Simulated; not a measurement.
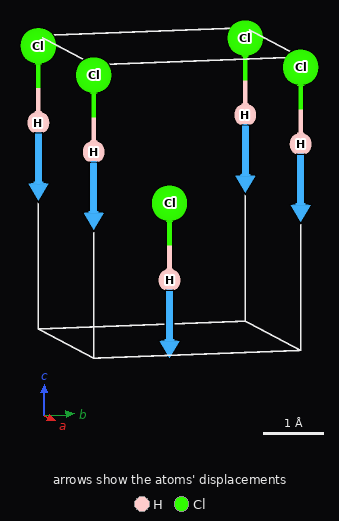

One vibrational mode of crystalline HCl at the zone centre. Displacements are drawn as blue arrows; their common scale and sign are arbitrary. A ball-and-stick model of the conventional cell (2 times the calculation's cell), seen slightly off an axis. Lengths and directions refer to the drawn axes.

These are results of DFT LDA, scalar-relativistic, plane waves, PAW, not measurements. Settings: plane-wave cutoff 420 eV; k-point mesh 10 × 10 × 10; occupations fixed; no spin polarisation.

Frequencies are those without the non-analytic (LO–TO) term.

> Describe the mode and give its frequency.

This is the A₁ mode at 2693 cm⁻¹, the highest optical level, infrared- and Raman-active by symmetry. The Cl atoms hardly move; the H sublattice moves as a whole against them, along c; of the bonds it mainly stretches Cl–H; the kinetic energy is shared as H 97 %, Cl 3 %. Its infrared intensity is 7.8 (D/Å)²/amu.

The LDA phonon run behind this needed 48 s of wall time on one thread (processor not recorded). The program was a development build.
